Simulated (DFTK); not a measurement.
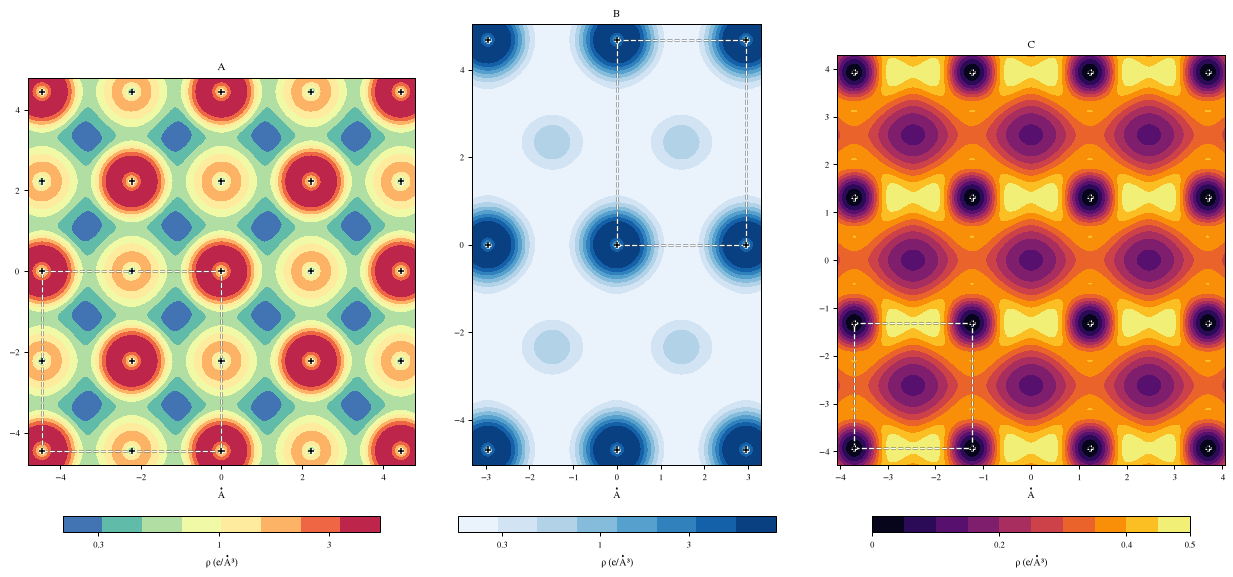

The valence electron density of 3 systems, each on a plane through atoms (crosses mark nuclei in the plane).

Method: Kohn-Sham DFT of a periodic cell, PBEsol, dojo.nc.sr.PBEsol.v0_4_1.standard.upf (DFTK 0.8.2).

System 1: TaC, the (100) plane of the conventional cell. Space group Fm-3m.

```
Ta C
1.0
     4.44600    0.00000    0.00000
     0.00000    4.44600    0.00000
     0.00000    0.00000    4.44600
Ta C
4 4
Direct
  0.00000 0.00000 0.00000
  0.50000 0.50000 0.00000
  0.50000 0.00000 0.50000
  0.00000 0.50000 0.50000
  0.50000 0.00000 0.00000
  0.00000 0.50000 0.00000
  0.00000 0.00000 0.50000
  0.50000 0.50000 0.50000
```

System 2: Si, the (11̄0) plane of the conventional cell. Space group P6/mmm; a structure from a database of computed crystals, not necessarily the ambient phase.

```
Si
1.0
     2.62054    0.00000    0.00000
    -1.31027    2.26946    0.00000
     0.00000    0.00000    2.46635
Si
1
Direct
  0.00000 0.00000 0.00000
```

System 3: Ti, the (010) plane of the conventional cell. Space group P6₃/mmc; computed pressure about −6 GPa in this cell.

```
Ti
1.0
     2.95000    0.00000    0.00000
    -1.47500    2.55477    0.00000
     0.00000    0.00000    4.68000
Ti
2
Direct
  0.66667 0.33333 0.75000
  0.33333 0.66667 0.25000
```

**Match each panel to its system.**

Panel A is system 1, TaC: the plane holds Ta and C. Ta–C (2.22 Å): ρ is about 0.58 e/Å³ halfway. Panel B is system 3, Ti: the plane holds Ti. Ti–Ti (2.95 Å): ρ is about 0.18 e/Å³ halfway. Panel C is system 2, Si: the plane holds Si. Si–Si (2.47 Å): ρ is about 0.46 e/Å³ halfway.

Run times: 3 timed runs behind this (PBEsol single point) needed 37 s to 3.8 min of wall time each, on one thread of various AMD EPYC and Intel Xeon processors. Launch command: `julia --threads=1 run.jl`. The hosts were shared with other jobs, which can slow a run.
